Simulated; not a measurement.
**WS2: single-point calculation**

The run: single-point calculation of WS2 (6 atoms in the cell). Method and program: DFT, PBE, dispersion d3bj, plane waves, PAW, no spin polarisation.

The structure derives from an entry of the Crystallography Open Database. Some settings of this run were made unusual or wrong on purpose. Figures and captions count atoms from 1; the log counts them from 0 in places.

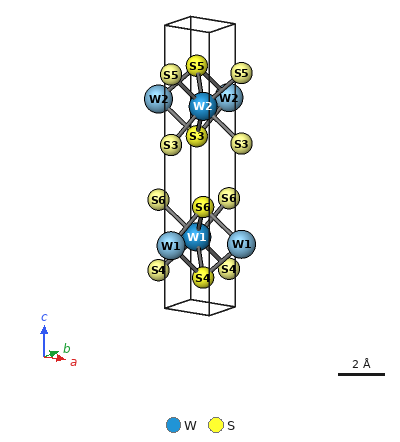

Fig. 1: The structure (ball-and-stick view of the cell of the calculation, set on other vectors, seen slightly off an axis; neighbours outside the cell are drawn fainter; atoms are numbered from 1 in the order of the input). An atom can appear more than once, as a periodic image.

### Input file
```yaml
crystal:
  lattice:
    - [-3.1542061832, 0.0, 0.0]
    - [-1.5771030916, -2.7316226834, 0.0]
    - [0.0, 0.0, 12.6399091344]
  atoms:
    - { symbol: W, position: [0.3333333333, 0.3333333333, 0.2401106884] }
    - { symbol: W, position: [0.6666666667, 0.6666666667, 0.7203320652] }
    - { symbol: S, position: [0.3333333333, 0.3333333333, 0.5957505584] }
    - { symbol: S, position: [0.6666666667, 0.6666666667, 0.1155291816] }
    - { symbol: S, position: [0.3333333333, 0.3333333333, 0.844913572] }
    - { symbol: S, position: [0.6666666667, 0.6666666667, 0.3646921952] }
basis:
  ecutwfc: 420
kpoints:
  mp_grid: { grid: [10, 9, 4] }
hamiltonian:
  xc: pbe
  dispersion: d3bj
scf:
  occupations: { method: gaussian, width: 0.05 }
  max_iter: 50
output:
  forces: true
  eigenvalues: true
  stress: true
```

Hardware: 2 threads of Arm Neoverse V2, 24 GiB of memory available, shared host.

Command:
```bash
dft run input.yaml --threads 2 --pin off --max-ram 5120MiB --backend cpu --events-out ev --progress --plain --runs-dir out
```

### What the program printed
```
Warning: crystal.symmetry: narrowed to the stabiliser of the k-point mesh — unitary ops 12 → 2; excluded 10 operations that carry a point of the 10×9×4 mesh (shift [0, 0, 0]) off the mesh (the run samples exactly the mesh kpoints.mp_grid names, as under crystal.symmetry.detect: false, and its converged state has the mesh's symmetry, not the crystal's; ε∞, the Born charges and the force constants of a linear response (`dielectric:` by the response, `phonons.method: dfpt`) are averaged over those of the crystal's operations that the state keeps within a tolerance, where `mesh_tensors`, `unaveraged_element` or `gamma_mean_max_change_ev_ang2` stands beside them; a row that `dielectric.field_direction` solves alone is averaged likewise, with nothing beside; a Γ-centred mesh of equal divisions is mapped onto itself by every operation and keeps the whole group, as does a half-shifted one under kpoints.further_shifts: images)
Engine: dft, aarch64-unknown-linux-gnu
Pseudopotentials: kind: paw
Pseudopotential: W, paw, valence charge 14, recommended cutoff 420 eV (normal), W.paw
Pseudopotential: S, paw, valence charge 6, recommended cutoff 420 eV (normal), S.paw
Functional definition: PBE
  parameter kappa = 0.804
  parameter beta = 0.06672455060314922
  exchange = pbe_x(kappa = kappa, mu = beta*pi^2/3)
  correlation = pbe_c(beta = beta)
Crystal: 6 atoms, lattice volume = 108.907 Å³
Basis set: ecut = 420 eV, 2095 PW (Γ), exchange–correlation on 48×48×180 points (8 copies of the dense FFT grid, shifted against one another)
Bands: 32, of which v1, the nominal top of the filled ones, is band 26 counted from 1 (25 counted from 0)
Symmetry: 2 space group operations
k-points: 182 of 360
Non-local potential: W, projectors of the file, l = 0: 3, l = 1: 2, l = 2: 2, l = 3: 1
Non-local potential: S, projectors of the file, l = 0: 2, l = 1: 2, l = 2: 2
PAW form: soft (Blöchl's): semilocal exchange-correlation on the pseudo side does not see the compensation charge
PAW one-centre angular grid: W, 590 points (default); XC on 64 Gauss nodes
PAW one-centre angular grid: S, 110 points (default); XC on 64 Gauss nodes
Initial density: superposition of atomic densities (neutral atoms: chi_scale 0, normalization atom), corrected by the library's trained network
Initial wavefunctions: pseudopotential atomic-orbital guess
Functional: x = pbe(κ = 0.804, μ = 0.2195149727645171), c = pbe(β = 0.06672455060314922)
SCF iter   1: F=—  HF=-24385.266486 eV  |F-HF|=—  |Δ(HF+E_count)|=         —  Δρ=5.27e-3  dr2=2.05e-2  ethr=1.77e-3  ⟨swp⟩=6.3  Hψ=27433  notcnv=0
preconditioner: auto → Resta (q_TF=auto, 2.412 Å⁻¹)  ε∞=7.4  [insulator: Δε(μ)=1.099 eV  Ē_g=8.428 eV  σ=0.050 eV  W_gap=1.00  n_scr=26 (ndim 8)  ℏωp=21.3 eV  f_vac=0.036  D(μ)=0.00/eV (n_scr^D=0)  ε∞_Penn≈7.4]
SCF iter   2: F=—  HF=-24385.270646 eV  |F-HF|=—  |Δ(HF+E_count)|=   4.16e-3  Δρ=2.81e-3  dr2=2.66e-3  ethr=3.94e-5  ⟨swp⟩=2.1  Hψ=9816  notcnv=0  defer=58
SCF iter   3: F=—  HF=-24385.274524 eV  |F-HF|=—  |Δ(HF+E_count)|=   3.88e-3  Δρ=1.20e-3  dr2=5.90e-4  ethr=5.12e-6  ⟨swp⟩=2.5  Hψ=8671  notcnv=0  defer=58
SCF iter   4: F=—  HF=-24385.275473 eV  |F-HF|=—  |Δ(HF+E_count)|=   9.49e-4  Δρ=9.18e-5  dr2=1.41e-5  ethr=1.13e-6  ⟨swp⟩=2.0  Hψ=8439  notcnv=0  defer=58
SCF iter   5: F=—  HF=-24385.275493 eV  |F-HF|=—  |Δ(HF+E_count)|=   2.03e-5  Δρ=3.28e-5  dr2=3.01e-6  ethr=2.72e-8  ⟨swp⟩=2.3  Hψ=8815  notcnv=0  defer=58
SCF iter   6: F=—  HF=-24385.275494 eV  |F-HF|=—  |Δ(HF+E_count)|=   9.59e-7  Δρ=1.35e-5  dr2=1.19e-6  ethr=5.79e-9  ⟨swp⟩=2.0  Hψ=7909  notcnv=0  defer=58
SCF iter   7: F=-24385.275494 eV  HF=-24385.275494 eV  |F-HF|=2.69e-8  |Δ(HF+E_count)|=   1.75e-7  Δρ=5.59e-6  dr2=5.88e-8  ethr=1.92e-10  ⟨swp⟩=8.5  Hψ=27731  notcnv=0
SCF 1 converged in 7 iterations: F = -24385.275494 eV  dr2 = 5.88e-8
  greatest PAW one-centre occupation: 1.000 electrons in one spin orbital (limit 2), on the W atom at site 1 (counted from 0), in its partial waves of l = 0
```

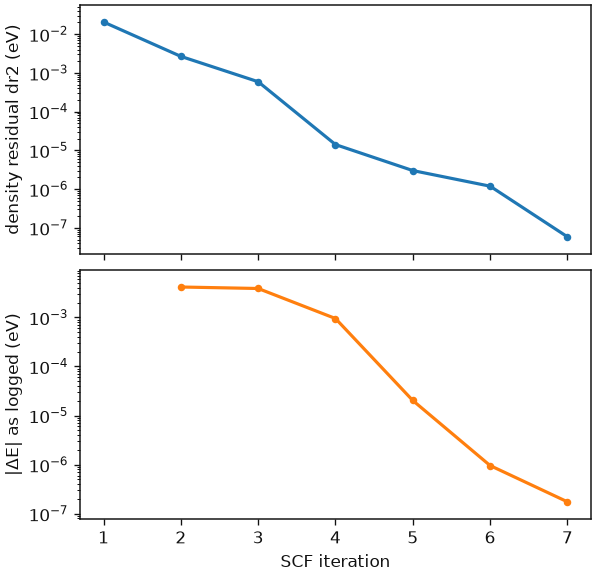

Fig. 2: Convergence of the self-consistent field: density residual dr2 and size of the energy change against the SCF iteration. The residual falls at every step.

```
SCF converged after 7 iterations
Free energy (F): -24385.275494 eV
Harris-Foulkes:  -24385.275494 eV  (|F-HF|=2.69e-8)
Internal energy: -24385.275494 eV  (E = F + TS)
E sigma→0 (E₀):  -24385.275494 eV
Fermi energy:    11.825624 eV
--- Per-component energies (eV) ---
  E_band       = -392.268109
  E_kinetic    = 1334.172576
  E_local      = -3774.794676  (includes V_loc(G=0)·N_el)
  E_nonlocal   = 114.753298
  E_hartree    = 1517.427608
  E_xc         = -924.999578
  E_vxc        = -830.997380  (∫ρ·V_xc dr)
  E_paw        = -19526.323332  (= ΣΔE_a)
  E_vpaw       = -270.252215  (= ΣTr[D̂ρ^β])
  E_aug_tail   = -0.000126  (compensation charges beyond the density's cutoff)
  E_ewald      = -3123.005490
  E_disp       = -2.505776  (pairwise vdW)
  E_smearing   = -0.000000  (= −TS)
  E_closure    = 0.000000  (closes the sum)
  Σ components = -24385.275494   (vs F -24385.275494, Δ=0.00e0)
--- Forces (eV/Å), atoms counted from 1 ---
  atom   1  W     -0.00027592    -0.00000582    -0.01828168
  atom   2  W      0.00027592     0.00000582     0.01828168
  atom   3  S     -0.00014407     0.00000375    -0.00451472
  atom   4  S      0.00014108     0.00000419    -0.12083578
  atom   5  S     -0.00014108    -0.00000419     0.12083578
  atom   6  S      0.00014407    -0.00000375     0.00451472
  max |Σ_I F_I| component: 5.20e-18 eV/Å
--- Stress (GPa, compression-positive) ---
        0.025725       0.003631      -0.000036
        0.003631       0.027738      -0.000010
       -0.000036      -0.000010      -0.717465
  P = ⅓ Tr σ = -0.2213 GPa (-2.213 kbar)
--- Band table (eV; the first three rows and the last of 182) ---
  k-point 0: bands = ["-63.2011", "-63.2011", "-27.5018", "-27.5018", "-27.3192", "-27.3192", "-27.3191", "-27.3191", "-4.2626", "-4.0679", "-2.7069", "-2.3449", "3.7855", "4.6855", "7.6047", "7.8815", "7.8815", "7.8932", "7.8933", "9.1183", "9.1183", "9.1623", "9.1623", "9.6283", "10.1406", "11.2746", "13.6398", "13.6398", "13.6593", "13.6593", "13.7198", "13.7198"]
  k-point 1: bands = ["-63.2011", "-63.2011", "-27.5018", "-27.5018", "-27.3192", "-27.3192", "-27.3191", "-27.3191", "-4.2454", "-4.0922", "-2.6631", "-2.3838", "3.8777", "4.5427", "7.8342", "7.8825", "7.8826", "7.8921", "7.8921", "9.1225", "9.1225", "9.1580", "9.1581", "9.1583", "10.5026", "11.2076", "13.6370", "13.6371", "13.6555", "13.6555", "13.7402", "13.7402"]
  k-point 2: bands = ["-63.2011", "-63.2011", "-27.5019", "-27.5018", "-27.3192", "-27.3192", "-27.3191", "-27.3191", "-4.2205", "-4.1239", "-2.6013", "-2.4409", "4.0314", "4.3423", "7.8839", "7.8840", "7.8906", "7.8907", "8.2364", "8.6472", "9.1281", "9.1282", "9.1524", "9.1524", "10.7869", "11.0827", "13.6348", "13.6348", "13.6528", "13.6528", "13.7656", "13.7656"]
  k-point 181: bands = ["-63.1820", "-63.1820", "-27.6780", "-27.6780", "-27.4334", "-27.4334", "-27.4118", "-27.4118", "-2.0013", "-1.9246", "-1.7536", "-1.6956", "4.0997", "4.2852", "5.3240", "5.4522", "6.0564", "6.4654", "7.2675", "7.2874", "8.4135", "8.5708", "9.0649", "9.1865", "9.8568", "9.9814", "13.6098", "13.6514", "13.9792", "14.1899", "14.6305", "15.0890"]
```

### Outcome

- outcome: converged
- space group (tolerance 0.01 Å): P-3m1 (164)
- electrons treated: 52
- free energy: −24385.2755 eV
- Fermi energy: 11.826 eV
- gap on the k-point mesh: 1.10 eV
- pressure: −0.22 GPa
- largest force (length of the vector): 0.121 eV/Å
- wall time: 15 s (CPU time 30 s)
- peak memory: 0.68 GiB

### Remarks

The input was spoiled on purpose: a mesh that breaks the symmetry (`kpoints.mp_grid.grid`). It hardly changed the energy here: the run converged to that of the sound run within 1 meV per atom. The program warns: the k-point mesh lowers the symmetry that the run can use.
